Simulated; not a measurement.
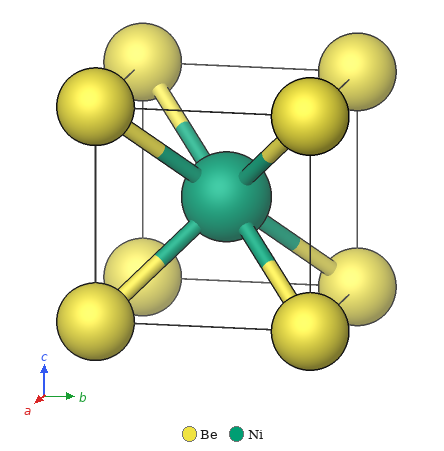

Ball-and-stick drawing of the structure, looking slightly off an axis. The parallelepiped is the conventional unit cell.

Unit-cell dimensions: a = 2.611 Å, b = 2.611 Å, c = 2.611 Å, α = 90.00°, β = 90.00°, γ = 90.00°.

Pairs joined by sticks: Be–Ni up to 2.53 Å (cut-off distances).

> What composition does the cell have?

BeNi. The cell holds 1 Be, 1 Ni, counting shared atoms by their share.

> Which of the 230 space groups is it?

Pm-3m (No. 221), with Be on 1a and Ni on 1b.

> Which prototype does it follow?

Caesium chloride (CsCl, B2) type.

> What is the coordination of Ni?

Eight Be in a cubic arrangement at about 2.3 Å. Some metal-metal contacts may not be counted.

> How do the bonded atoms link up through the crystal?

The bonds build a three-dimensional framework.

Provenance: a structure listed in the Materials Project. A relaxation with the program, DFT PBE, scalar-relativistic, plane waves, PAW gave the geometry drawn.

The PBE cell relaxation behind this (2 atoms in its input) took 13 s of wall time on one thread of Intel Xeon 6975P-C (Granite Rapids), with a peak memory of 0.43 GiB. The host was shared with other jobs. The program was a development build.
